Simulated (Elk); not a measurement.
# A series of single points on BeS

System: BeS (F-43m, 2 atoms in the cell).
Method: Kohn-Sham DFT of a periodic cell, PBEsol, APW+lo converged, no spin polarisation (Elk 11.2.3 (patched build)).

The 7 runs differ only in the geometry, by an even scaling of the cell at fixed fractional positions. The structure derives from an entry of the Crystallography Open Database.

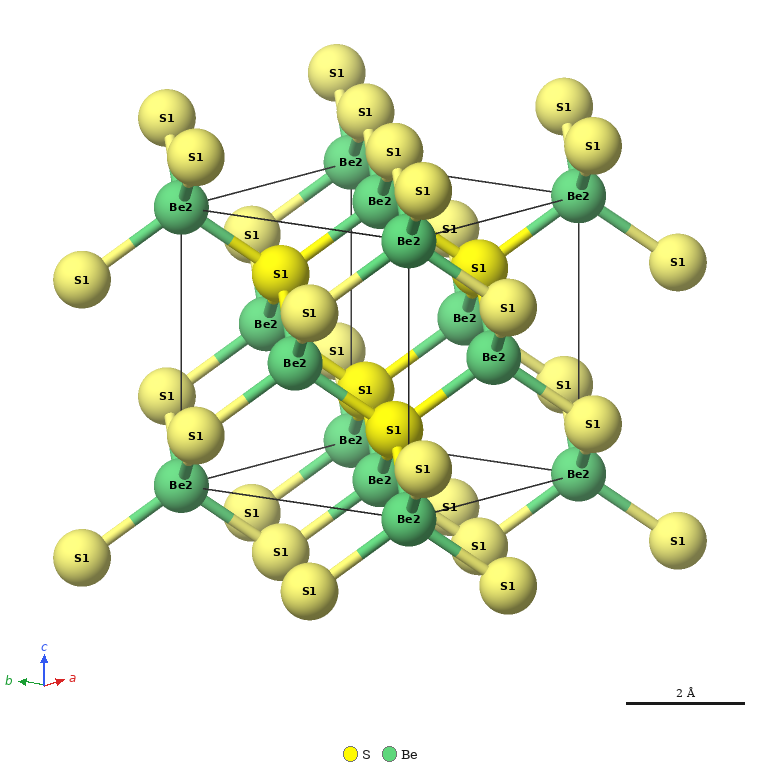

Figure 1. The structure of run 4 (ball-and-stick view of the cell 4 times as large as that of the calculation, set on its symmetry axes, seen at an oblique angle; neighbours outside the cell are drawn fainter; atoms are numbered from 1 in the order of the input). An atom can appear more than once, as a periodic image.

### Input of run 4
```
tasks
  0

xctype
  22

rgkmax
  10.0

gmaxvr
  20.0

lmaxapw
  10

lmaxo
  8

nrmtscf
  1.5

nxlo
  2

lorbcnd
  .true.

nempty
  8

epspot
  1e-06

epsengy
  1e-05

maxscl
  120

stype
  3

swidth
  0.001837466

tforce
  .true.

sppath
  './'

avec
  0.00000000000 4.58258585222 4.58258585222
  4.58258585222 0.00000000000 4.58258585222
  4.58258585222 4.58258585222 0.00000000000

atoms
  2
  'S.in'
  1
  0.7500000000 0.7500000000 0.7500000000   0.000 0.000 0.000
  'Be.in'
  1
  0.0000000000 0.0000000000 0.0000000000   0.000 0.000 0.000

ngridk
  9 9 9
```

Command:
```bash
OMP_NUM_THREADS=2 elk
```

Lattice vectors (Å) and fractional positions of run 4:
```
   0.000000    2.425000    2.425000
   2.425000    0.000000    2.425000
   2.425000    2.425000    0.000000
S   0.750000  0.750000  0.750000
Be  0.000000  0.000000  0.000000
```

Run 6 differs from it as follows:
```diff
-  0.00000000000 4.58258585222 4.58258585222
-  4.58258585222 0.00000000000 4.58258585222
-  4.58258585222 4.58258585222 0.00000000000
+  0.00000000000 4.64288995006 4.64288995006
+  4.64288995006 0.00000000000 4.64288995006
+  4.64288995006 4.64288995006 0.00000000000
```

### Results, with one run withheld

```tsv
run	volume per atom (Å³)	free energy per atom, from the lowest run given (meV)	gap on the mesh (eV)
1	13.405	12.91	2.88
2	13.690	4.65	2.93
3	13.975	0.48	2.98
4	14.261	0.00	3.02
5	14.546	2.89	3.06
6	14.831	?	?
7	15.116	17.55	3.14
```

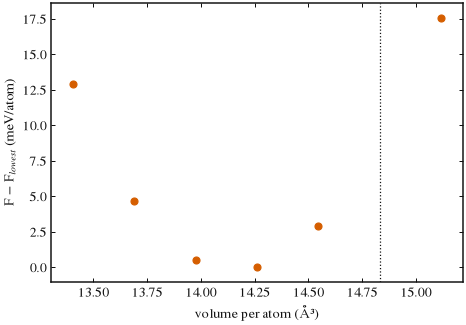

Figure 2. Free energy per atom of the runs given; the dotted line marks run 6.

Fit the runs given and predict run 6.

A cubic polynomial in V^(−2/3) (the Birch–Murnaghan form), fitted to the 6 runs given, misses them by under 0.01 meV per atom. With x = V^(−2/3) − 0.17096 Å⁻², it reads F = −0.23403 + 45.808 x + 3.3043e+05 x² − 2.1305e+05 x³ (meV per atom). At run 6 it gives 8.83 meV per atom, and the run itself gives 8.83. The fit has its minimum at 14.155 Å³ per atom, where V d²F/dV² gives 97.1 GPa: the bulk modulus at this level, since symmetry fixes the shape and the positions. The gap on the mesh goes, without turning, from 2.88 eV in run 1 to 3.14 eV in run 7; run 6 has 3.10 eV. These are gaps of this functional on this mesh, which can miss the band edges; they aren't the measured gap.

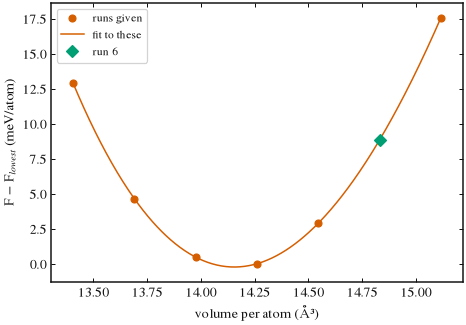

Figure 3. The fit and the withheld run.

### End of the output (run 6)
```
[...]
 interstitial                :    3.267935466
 muffin-tins (core leakage)
  species : 1 (S)
   atom 1                    :    14.12721131     (  0.2067888647E-03)
  species : 2 (Be)
   atom 1                    :    2.604853222     (  0.2414807419E-02)
 total in muffin-tins        :    16.73206453
 total calculated charge     :    19.99739276
 total charge                :    20.00000000
 error                       :   0.2607237481E-02

┌──────────────────────────────┐
│ Self-consistent loop stopped │
└──────────────────────────────┘

Warning : core states of species 1 leak from the muffin-tin :   0.2067888647E-03

Warning : core states of species 2 leak from the muffin-tin :   0.2414807419E-02

Wrote STATE.OUT

Warning : forces can be off the total's slope at a low rgkmax or by a GGA

Forces :
 species :    1 (S)
  atom :    1
   Hellmann-Feynman          :     0.00000000   -0.00000000    0.00000000
   IBS                       :    -0.00000000    0.00000000   -0.00000000
   total force               :     0.00000000    0.00000000   -0.00000000
   total magnitude           :     0.00000000
 species :    2 (Be)
  atom :    1
   Hellmann-Feynman          :     0.00000000    0.00000000    0.00000000
   IBS                       :    -0.00000000   -0.00000000   -0.00000000
   total force               :    -0.00000000   -0.00000000    0.00000000
   total magnitude           :     0.00000000
```

Warnings of the run: core states of species 1 leak from the muffin-tin; core states of species 2 leak from the muffin-tin; forces can be off the total's slope: 2 to 8 per cent in diamond at rgkmax 7 and under, 4e-4 Ha/bohr in iron by PBE: check them with a larger rgkmax.

Timing: 7 timed runs behind this (PBEsol equation of state; inputs of 2 atoms) needed 2.7 to 3.2 min of wall time each (median 2.9 min), on 2 threads of Arm Neoverse V2. The hosts were shared, so the times are rough.
